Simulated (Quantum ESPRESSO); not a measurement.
WSi2: single-point calculation (part 2 of 2)

WSi2 (P6₂22, 9 atoms in the cell); Kohn-Sham DFT of a periodic cell, PBE, SSSP 1.3 efficiency PBE, no spin polarisation (Quantum ESPRESSO 7.5); cutoff 748.31 eV, 7×7×4 k-mesh, fermi-dirac of 0.05 eV. The structure derives from a Materials Project entry.

## Log, continued
```
          k = 0.0000 0.3299-0.3470 (  5722 PWs)   bands (ev):

   -57.2639 -57.2620 -57.2541 -21.6614 -21.6286 -21.6089 -21.6037 -21.5509
   -21.5432 -21.5050 -21.4977 -21.4628   4.2007   4.2139   7.4091   7.7858
     8.1649   9.4708  10.3112  10.6464  11.2173  11.7325  12.9728  13.1809
    13.4100  13.4159  13.5368  13.7670  13.9673  14.0720  14.2048  16.0068
    16.5418  17.4146  17.7574  17.9874  18.3155  19.0852  19.1500  19.6486
    19.9802  20.1189  20.7072  20.9858

          k = 0.0000 0.4949 0.0000 (  5718 PWs)   bands (ev):

   -57.2642 -57.2596 -57.2561 -21.6648 -21.6416 -21.6051 -21.5935 -21.5776
   -21.5257 -21.5017 -21.5016 -21.4577   4.2864   5.5632   6.9916   7.0160
     7.9684   8.9026  10.2075  10.4742  11.5097  11.5837  12.1768  12.3583
    13.0590  13.5038  13.6902  13.8945  14.6007  14.8507  15.4444  15.7657
    16.1524  17.2332  17.9499  18.0623  18.1462  18.5746  19.6442  19.8199
    20.0548  20.5388  20.6675  21.3374

          k = 0.0000 0.4949 0.1735 (  5718 PWs)   bands (ev):

   -57.2640 -57.2599 -57.2559 -21.6570 -21.6509 -21.6054 -21.5998 -21.5637
   -21.5320 -21.5193 -21.4736 -21.4677   4.4899   5.7020   6.0856   7.0793
     8.3888   8.7583  10.4482  10.9974  11.0889  11.2669  12.5014  12.8087
    12.9971  13.3964  13.6143  13.8949  14.4727  14.6315  15.1122  15.7414
    16.5460  17.5152  17.9061  17.9876  18.3878  19.0572  19.2518  19.4696
    19.8651  20.7696  20.7976  21.2626

          k = 0.0000 0.4949-0.3470 (  5694 PWs)   bands (ev):

   -57.2638 -57.2603 -57.2557 -21.6610 -21.6396 -21.6145 -21.6045 -21.5545
   -21.5439 -21.4994 -21.4895 -21.4625   5.0639   5.0844   6.2241   6.5745
     8.2903   9.3413  10.4640  10.6934  11.1395  11.5956  12.4265  12.8502
    13.4654  13.6088  13.6637  13.8644  13.9907  14.0497  15.0553  15.7696
    17.0068  17.6908  18.0998  18.1908  18.2486  19.0126  19.0525  19.5589
    20.1329  20.1934  20.4033  20.9304

          k = 0.1429 0.2474 0.0000 (  5709 PWs)   bands (ev):

   -57.2663 -57.2575 -57.2561 -21.6532 -21.6313 -21.6076 -21.5938 -21.5829
   -21.5255 -21.5007 -21.4979 -21.4665   3.1377   6.1382   6.2191   7.6896
     8.4474   9.8346  10.3213  11.0204  11.5598  11.6510  12.8703  13.0658
    13.1462  13.1806  13.5058  13.7334  13.9487  14.3099  14.3754  14.5727
    15.9032  17.6463  18.4872  18.5305  18.7380  18.8904  19.3086  19.4251
    19.7083  20.3531  20.7497  21.0729

          k = 0.1429 0.2474 0.1735 (  5703 PWs)   bands (ev):

   -57.2655 -57.2600 -57.2544 -21.6555 -21.6339 -21.6098 -21.5925 -21.5646
   -21.5315 -21.5211 -21.4788 -21.4718   3.3637   5.0151   7.2170   7.7592
     8.7236   9.2790  10.3443  10.6803  11.4893  12.2585  12.6519  12.7126
    13.1324  13.5446  13.6675  13.8021  13.8956  14.0946  14.2044  15.3352
    16.2012  17.4716  18.1156  18.2730  18.6690  18.9878  19.3430  19.5526
    19.9633  20.2267  20.4317  20.8226

          k = 0.1429 0.2474-0.3470 (  5728 PWs)   bands (ev):

   -57.2639 -57.2624 -57.2536 -21.6616 -21.6222 -21.6153 -21.5967 -21.5492
   -21.5437 -21.5061 -21.5020 -21.4629   4.0121   4.0221   7.8048   8.0181
     8.3377   9.1174  10.3580  10.6732  11.3857  11.9613  12.8493  13.0885
    13.2366  13.2715  13.6011  13.6763  13.9514  14.1268  14.1697  16.0468
    16.6020  17.5624  17.7494  18.1468  18.4760  18.8398  19.2905  19.3948
    19.7950  20.0613  20.5530  20.8737

          k = 0.1429 0.4124 0.0000 (  5705 PWs)   bands (ev):

   -57.2647 -57.2591 -57.2561 -21.6631 -21.6371 -21.6113 -21.5945 -21.5725
   -21.5301 -21.5013 -21.4987 -21.4592   3.9256   6.1642   6.6003   7.0868
     7.9353   9.1894   9.9720  10.7493  10.9525  11.2839  12.9306  13.0222
    13.2378  13.4864  13.8000  13.9002  14.1407  14.7307  15.2653  15.6485
    15.7930  17.3178  17.9906  18.2004  18.4889  18.6828  19.1235  19.7605
    19.9022  20.2823  20.5224  20.7949

          k = 0.1429 0.4124 0.1735 (  5712 PWs)   bands (ev):

   -57.2643 -57.2600 -57.2556 -21.6579 -21.6451 -21.6144 -21.5927 -21.5610
   -21.5363 -21.5179 -21.4738 -21.4688   4.1378   5.6514   6.5196   7.2449
     8.3840   8.7003   9.8543  10.6083  11.6199  11.9944  12.2521  12.8298
    13.3628  13.6126  13.7402  13.8068  14.2133  14.4198  15.1429  15.8182
    16.2010  17.4904  17.9177  18.0335  18.5026  18.7449  19.1774  19.5665
    19.7914  20.2533  20.4349  20.7960

          k = 0.1429 0.4124-0.3470 (  5700 PWs)   bands (ev):

   -57.2638 -57.2608 -57.2553 -21.6601 -21.6356 -21.6250 -21.5925 -21.5556
   -21.5451 -21.4989 -21.4925 -21.4625   4.7458   4.7525   6.7910   7.2464
     8.0041   8.8081  10.1669  10.7203  11.3422  12.2720  12.7558  12.9140
    13.0610  13.2367  13.6246  13.8895  14.1720  14.4031  15.0535  15.9188
    16.7330  17.5965  17.7775  18.1389  18.2331  18.4883  19.3691  19.6526
    19.7368  19.8998  20.1750  20.9975

          k = 0.1429 0.5774 0.0000 (  5706 PWs)   bands (ev):

   -57.2634 -57.2603 -57.2561 -21.6666 -21.6394 -21.6128 -21.5951 -21.5686
   -21.5331 -21.5005 -21.4991 -21.4563   4.7895   5.2759   6.7385   7.4386
     7.8639   8.9003   9.3897  10.5075  10.6862  11.4510  12.9939  13.0960
    13.1493  13.5232  13.7138  13.9621  14.5347  14.5659  15.5821  15.9808
    16.3460  17.4628  17.8758  18.1217  18.2411  18.8039  19.2476  19.7081
    20.0301  20.1324  20.5362  21.0919

          k = 0.1429 0.5774 0.1735 (  5702 PWs)   bands (ev):

   -57.2636 -57.2599 -57.2562 -21.6587 -21.6499 -21.6161 -21.5930 -21.5603
   -21.5372 -21.5169 -21.4730 -21.4664   4.9703   5.4814   6.3314   6.8395
     8.0484   8.8728   9.7094  10.2644  11.6487  11.8317  12.2606  12.9467
    13.3308  13.5359  13.6933  13.8487  14.1081  14.8623  15.3731  15.9249
    16.5654  17.6337  17.8483  18.3339  18.6146  18.9218  19.1985  19.5187
    19.5932  20.1363  20.5164  20.8976

          k = 0.1429 0.5774-0.3470 (  5706 PWs)   bands (ev):

   -57.2638 -57.2596 -57.2565 -21.6592 -21.6417 -21.6285 -21.5909 -21.5580
   -21.5453 -21.4964 -21.4890 -21.4624   5.4238   5.5988   5.8661   6.4131
     7.8911   8.7505  10.4620  10.7865  10.9082  12.4932  12.6352  12.7712
    12.8553  13.2808  13.5229  13.7531  14.3505  15.0105  15.1751  15.7431
    16.8917  17.7632  17.8756  18.3812  18.6613  19.0421  19.1781  19.3462
    19.5924  19.7496  20.3239  20.6663

          k = 0.2857 0.4949 0.0000 (  5700 PWs)   bands (ev):

   -57.2630 -57.2608 -57.2561 -21.6672 -21.6337 -21.6223 -21.5958 -21.5591
   -21.5423 -21.4990 -21.4973 -21.4557   4.7783   5.8576   6.1340   7.6868
     7.8215   9.1088   9.2650   9.8924   9.9999  11.8354  13.2203  13.3519
    13.6176  13.8630  13.9427  14.0615  14.0623  14.3747  15.7652  15.9640
    16.2412  17.7283  17.9633  18.2916  18.3056  18.7848  18.9001  18.9554
    19.8259  19.9984  20.6886  20.9821

          k = 0.2857 0.4949 0.1735 (  5696 PWs)   bands (ev):

   -57.2635 -57.2599 -57.2564 -21.6599 -21.6465 -21.6235 -21.5900 -21.5544
   -21.5441 -21.5155 -21.4726 -21.4658   4.9670   5.9813   6.1694   6.7702
     7.9656   8.6095   9.3388  10.2467  11.1202  12.2569  12.7021  13.0886
    13.2988  13.6331  13.6842  13.8883  14.4931  14.6719  15.7230  15.9723
    16.3057  17.7588  17.8056  18.3993  18.5841  18.8002  18.8578  19.2038
    19.6396  19.9905  20.5220  20.7357

          k = 0.2857 0.4949-0.3470 (  5686 PWs)   bands (ev):

   -57.2638 -57.2591 -57.2569 -21.6565 -21.6403 -21.6393 -21.5794 -21.5644
   -21.5462 -21.4934 -21.4904 -21.4624   5.4789   5.5268   6.2467   6.9400
     7.1655   8.0983  10.4497  10.7629  11.3150  11.7767  12.8682  12.8712
    13.3233  13.3787  13.5501  13.6483  14.7844  15.1720  15.4394  15.7470
    16.5683  17.6098  17.8780  17.9363  18.4547  18.9157  19.1067  19.2501
    19.6536  20.2037  20.2784  20.7308

     the Fermi energy is    17.1068 ev

!    total energy              =    -546.12505599 Ry
     estimated scf accuracy    <          1.5E-09 Ry
     smearing contrib. (-TS)   =      -0.00023688 Ry
     internal energy E=F+TS    =    -546.12481911 Ry

     The total energy is F=E-TS. E is the sum of the following terms:
     one-electron contribution =     -91.38970082 Ry
     hartree contribution      =      81.65136616 Ry
     xc contribution           =    -161.68727835 Ry
     ewald contribution        =    -374.69920610 Ry

     convergence has been achieved in   9 iterations

     negative rho (up, down):  2.038E-01 0.000E+00

     Forces acting on atoms (cartesian axes, Ry/au):

     atom    1 type  1   force =     0.00000000    0.00000000    0.00000000
     atom    2 type  1   force =     0.00000000    0.00000000    0.00000000
     atom    3 type  1   force =     0.00000000    0.00000000    0.00000000
     atom    4 type  2   force =     0.00003493    0.00002017   -0.00000000
     atom    5 type  2   force =    -0.00003493    0.00002017    0.00000000
     atom    6 type  2   force =     0.00000000    0.00004034    0.00000000
     atom    7 type  2   force =    -0.00003493   -0.00002017   -0.00000000
     atom    8 type  2   force =     0.00003493   -0.00002017    0.00000000
     atom    9 type  2   force =    -0.00000000   -0.00004034    0.00000000

     Total force =     0.000099     Total SCF correction =     0.000014
     SCF correction compared to forces is large: reduce conv_thr to get better values

     Computing stress (Cartesian axis) and pressure

     negative rho (up, down):  2.038E-01 0.000E+00
          total   stress  (Ry/bohr**3)                   (kbar)     P=       -3.45
  -0.00001873  -0.00000000   0.00000000           -2.76       -0.00        0.00
  -0.00000000  -0.00001873   0.00000000           -0.00       -2.76        0.00
   0.00000000   0.00000000  -0.00003281            0.00        0.00       -4.83

=------------------------------------------------------------------------------=
   JOB DONE.
=------------------------------------------------------------------------------=
```

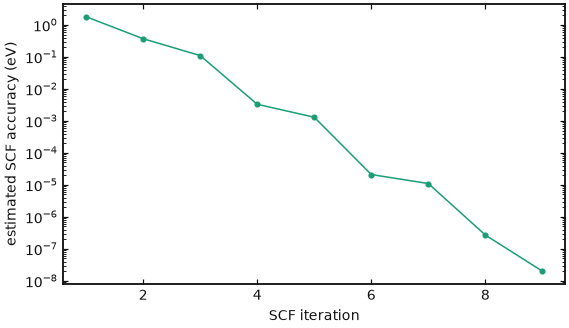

Convergence of the self-consistent field: estimated SCF accuracy against the iteration. The field takes 9 iterations in all.

The run was set up as follows.

## Input
```
&CONTROL
  calculation = 'scf'
  prefix = 'pwscf'
  outdir = './tmp'
  pseudo_dir = './pseudo'
  tprnfor = .true.
  tstress = .true.
  disk_io = 'nowf'
/
&SYSTEM
  ibrav = 0
  nat = 9
  ntyp = 2
  ecutwfc = 55
  ecutrho = 440
  nbnd = 44
  occupations = 'smearing'
  smearing = 'fd'
  degauss = 0.00367493
/
&ELECTRONS
  conv_thr = 1.8d-09
  electron_maxstep = 120
  mixing_beta = 0.5
/
ATOMIC_SPECIES
W    183.8400 W_pbe_v1.2.uspp.F.UPF
Si    28.0850 Si.pbe-n-rrkjus_psl.1.0.0.UPF
CELL_PARAMETERS angstrom
   4.6168523821    0.0000000000    0.0000000000
  -2.3084261911    3.9983114484    0.0000000000
   0.0000000000    0.0000000000    6.6532220000
ATOMIC_POSITIONS crystal
W      0.5000000000    0.0000000000    0.5000000000
W      0.5000000000    0.5000000000    0.8333333333
W      0.0000000000    0.5000000000    0.1666666667
Si     0.3272520000    0.1636260000    0.1666666667
Si     0.8363740000    0.1636260000    0.8333333333
Si     0.1636260000    0.3272520000    0.5000000000
Si     0.6727480000    0.8363740000    0.1666666667
Si     0.1636260000    0.8363740000    0.8333333333
Si     0.8363740000    0.6727480000    0.5000000000
K_POINTS automatic
7 7 4 0 0 0
```

Command:
```bash
OMP_NUM_THREADS=1 mpirun -n 2 pw.x -nk 2 -in pw.in > pw.out
```

## Results in brief

| quantity | value |
| --- | --- |
| outcome | converged |
| space group (tolerance 0.01 Å) | P6₂22 (180) |
| electrons treated | 66 |
| free energy | −7430.4099 eV |
| Fermi energy | 17.107 eV |
| gap on the k-point mesh | 0.23 eV |
| pressure | −0.34 GPa |
| largest force (length of the vector) | 0.001 eV/Å |
| hardware | 2 threads of Arm Neoverse V1, 24 GiB of memory available, shared host |
| wall time | 1.8 min (CPU time 3.6 min) |
| peak memory | 1.1 GiB |

Notes on the run: SCF correction compared to forces is large; negative rho. Spin–orbit coupling is left out, which matters for W.
